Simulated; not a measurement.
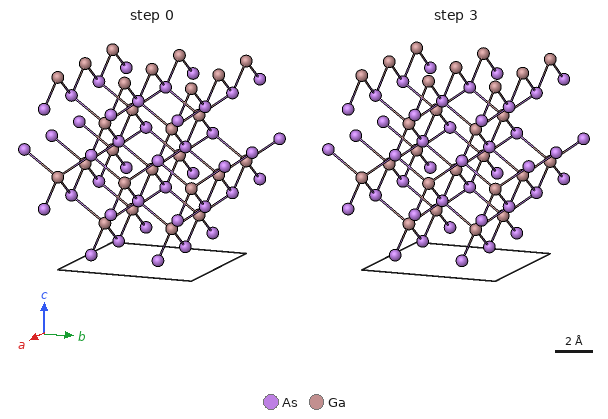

The structure of a slab of composition GaAs (cut from the F-43m phase) before (left) and after (right) a relaxation, at one scale.

The picture is a ball-and-stick view of the 2 × 2 repeat of the cell, outlined in the plane, without the vacuum, seen slightly off an axis.

Case: (1 0 0) slab, atoms relaxed. The slab is the (1 0 0) face of GaAs.

These are results of DFT PBEsol, scalar-relativistic, plane waves, PAW, not measurements.

Input
```yaml
crystal:
  lattice:
    - [4.0010046525, 0.0, 0.0]
    - [0.0, 4.0010046525, 0.0]
    - [0.0, 0.0, 24.9019813248]
  atoms:
    - { symbol: As, position: [0.0, 0.5, 0.3011808539] }
    - { symbol: Ga, position: [0.5, 0.5, 0.3579863242] }
    - { symbol: As, position: [0.5, 0.0, 0.4147917945] }
    - { symbol: Ga, position: [0.0, 0.0, 0.4715972648] }
    - { symbol: As, position: [0.0, 0.5, 0.5284027352] }
    - { symbol: Ga, position: [0.5, 0.5, 0.5852082055] }
    - { symbol: As, position: [0.5, 0.0, 0.6420136758] }
    - { symbol: Ga, position: [0.0, 0.0, 0.6988191461] }
basis:
  ecutwfc: 420
kpoints:
  mp_grid: { grid: [9, 9, 1] }
hamiltonian:
  xc: pbesol
scf:
  occupations: { method: gaussian, width: 0.05 }
output:
  forces: true
  eigenvalues: true
  write_density: true
  write_potential: true
  elf: true
  volumetric_format: npy
relax:
  adjacent_minimum: "off"
  f_tol: 0.02
  max_steps: 60
efield:
  axis: 3
  dipole_correction: true
  ramp_width: 0.04
```

Command:
```bash
dft run input.yaml --threads 1 --pin off --max-ram 2560MiB --backend cpu --events-out ev --progress --plain --runs-dir out
```

What changed between the two?

Answer. The atom that moves furthest relative to the structure's centre is Ga8 (0.10 Å along the normal (+c)). By element the largest moves are Ga 0.10 Å, As 0.01 Å. The lattice vectors keep their values. Some distances before and after: As7–Ga8 2.450 → 2.512 Å, Ga2–As3 2.450 → 2.480 Å, As1–Ga2 2.450 → 2.428 Å, Ga4–As5 2.450 → 2.466 Å. Bond angles that change, for instance: Ga8–As7–Ga8 109.5° → 105.6°, As7–Ga8–As7 109.5° → 105.6°. After 2 accepted moves (3 points after the start) the energy has fallen by 42.3 meV per cell of the calculation. Largest force component: 0.53 eV/Å at the start, 0.019 eV/Å at the end. 1 step only repeated the SCF at the same geometry. Cost: 5.1 min on 1 thread of Arm Neoverse V2, with other jobs on the host, peak memory 0.83 GiB.
